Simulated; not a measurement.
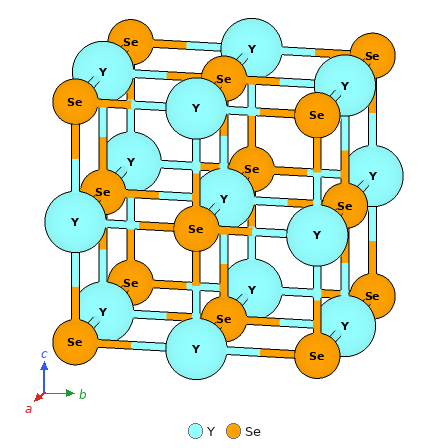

System: YSe, space group Fm-3m (No. 225). The picture shows the conventional cell.

Structure:
```
CELL_PARAMETERS angstrom
0.00000 2.84471 2.84471
2.84471 0.00000 2.84471
2.84471 2.84471 0.00000
ATOMIC_POSITIONS crystal
Y 0.50000 0.50000 0.50000
Se 0.00000 0.00000 0.00000
```

One of the inputs:
```
crystal:
  lattice:
    - [0.0, 2.8728799622, 2.8728799622]
    - [2.8728799622, 0.0, 2.8728799622]
    - [2.8728799622, 2.8728799622, 0.0]
  atoms:
    - { symbol: "Y", position: [0.5, 0.5, 0.5] }
    - { symbol: Se, position: [0.0, 0.0, 0.0] }
basis:
  ecutwfc: 420
kpoints:
  mp_grid: { grid: [12, 12, 12] }
hamiltonian:
  xc: pbesol
scf:
  occupations: { method: gaussian, width: 0.1 }
output:
  forces: true
  stress: true
  eigenvalues: true
```

Run as:
```bash
dft run input.yaml --threads 1 --pin off --max-ram 2560MiB --backend cpu --events-out ev --progress --plain --runs-dir out
```

Method: third-order Birch-Murnaghan fit to density functional energies at scaled volumes of the given relaxed cell, shape and atoms relaxed at each volume (as far as symmetry leaves them free); energies count from the fitted minimum; plane waves with PAW datasets, Γ-centred k mesh. Level: PBEsol, no spin polarisation.

```csv
setting,value
wave cutoff,420 eV
k mesh,12×12×12
occupations,Gaussian
smearing width,0.1 eV
```

Predict the energy above the minimum and pressure against volume. The volume takes the values 21.639, 22.330, 23.021, 23.711, 24.402 Å³/atom.

A third-order Birch–Murnaghan fit gives V0 = 23.01 Å³/atom, B0 = 87.2 GPa and B′ = 4.4. The energy above the minimum is 24.9 meV/atom at volume 21.639 Å³/atom and 20.5 meV/atom at 24.402 Å³/atom; the lowest computed point is at volume 23.021 Å³/atom (0.0 meV/atom). The pressure falls from 6.16 GPa at volume 21.639 Å³/atom to −4.47 GPa at 24.402 Å³/atom, and changes sign near 23.02 Å³/atom. The solid is metallic at every point.

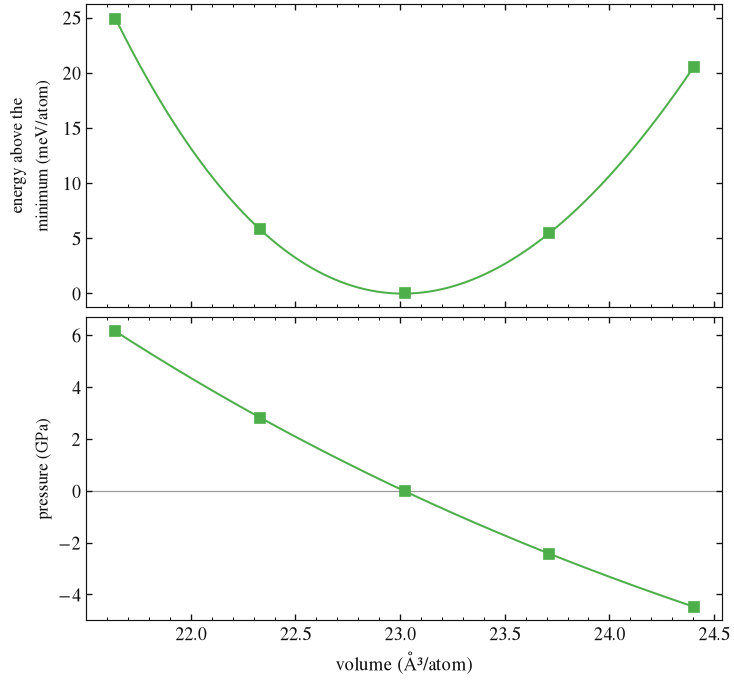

Limits of the calculation: no spin polarisation, a magnetic state may lie lower.

Run times: 4 of the runs behind this (PBEsol single point; inputs of 2 atoms) took 2.8 to 4 s of wall time each, on one thread of Arm Neoverse V1. The hosts were shared, and the program was a development build.
